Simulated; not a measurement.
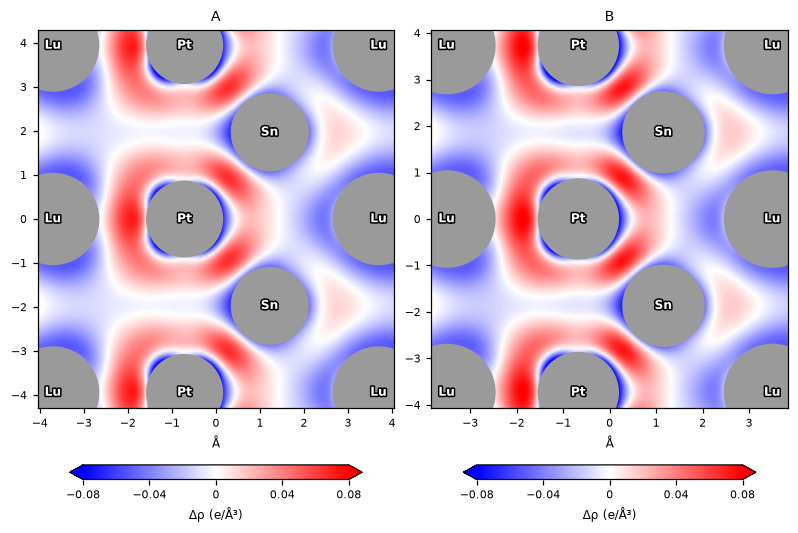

LuSnPt: deformation density on the (100) plane of the conventional cell at two volumes, with the same fractional coordinates and one colour scale. Grey discs cover the cores.

Space group P-62m. The cell comes from a database of computed structures, not from a measurement.

These are results of DFT PBE, scalar-relativistic, plane waves, PAW, not measurements.

**Which panel is the larger cell, by how much, and what changes?**

A is the larger cell: B has 85 % of the volume of A.
- From A to B, Pt–Sn goes from 2.76 to 2.62 Å, and Δρ at its midpoint from +0.065 to +0.074 e/Å³.
- From A to B, Lu–Pt goes from 2.99 to 2.83 Å, and Δρ at its midpoint from +0.05 to +0.07 e/Å³.
- From A to B, Lu–Sn goes from 3.16 to 3.00 Å, and Δρ at its midpoint from −0.008 to −0.009 e/Å³.
- The pressure is 3 GPa in A and 33 GPa in B.
- The rearranged charge is 0.28 e an atom in A and 0.27 e in B.

Time and hardware: two timed runs behind this (inputs of 9 atoms) took 2.5 min of wall time each, on 2 threads of Arm Neoverse N1. The hosts were shared, so the times are rough. The program was a development build.
